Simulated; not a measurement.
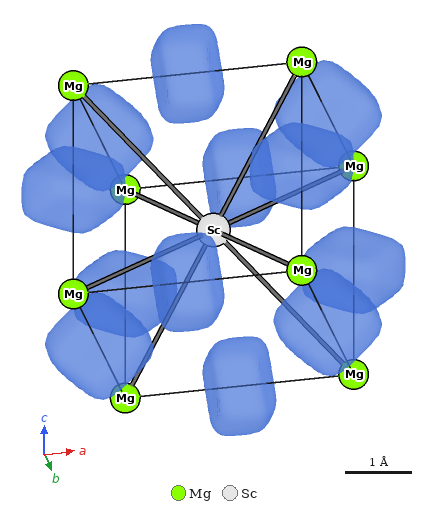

Figure 1: MgSc. Isosurface of the ELF at 0.65 (blue), seen at an oblique angle. Only the valence region is drawn (cores and ρ < 0.01 e/Å³ removed). Sticks mark near contacts.

Space group Pm-3m; a structure from a database of computed crystals, not necessarily the ambient phase; computed without spin polarisation.

Method: DFT, r2SCAN, PAW with the program's default frozen-core files, scalar-relativistic; relaxation of cell and atoms.

In a PAW calculation such maps are meaningful between the atoms, not at the nuclei.

```cif
data_structure
_symmetry_space_group_name_H-M 'P 1'
_symmetry_Int_Tables_number 1
_cell_length_a 3.5995
_cell_length_b 3.5995
_cell_length_c 3.5995
_cell_angle_alpha 90.000
_cell_angle_beta 90.000
_cell_angle_gamma 90.000
_cell_volume 46.64
loop_
_atom_site_label
_atom_site_type_symbol
_atom_site_fract_x
_atom_site_fract_y
_atom_site_fract_z
_atom_site_occupancy
Mg1 Mg 0.00000 0.00000 0.00000 1
Sc1 Sc 0.50000 0.50000 0.50000 1
```

Identify the bonds, lone pairs and shells in this picture.

Answer. The surface consists of three pockets between the atoms, centred on no nucleus (multi-centre or interstitial), counted in one cell of 2 atoms. Any copies at cell faces, edges or corners count once. Profiles from the grid: Mg–Sc (3.12 Å): the ELF is about 0.30 at the midpoint.

Metal or insulator at this level of theory?

Answer. It has no gap at the Fermi level in this calculation.

The r2SCAN relaxation behind this (2 atoms in its input) took 12 s of wall time on one thread of Intel Xeon 6975P-C (Granite Rapids), with a peak memory of 0.51 GiB. Launch command: `dft run input.yaml --threads 1 --pin off --max-ram 2560MiB --backend cpu --events-out ev --progress --plain --runs-dir out`. The host was shared, so the time is rough. The program was a development build.
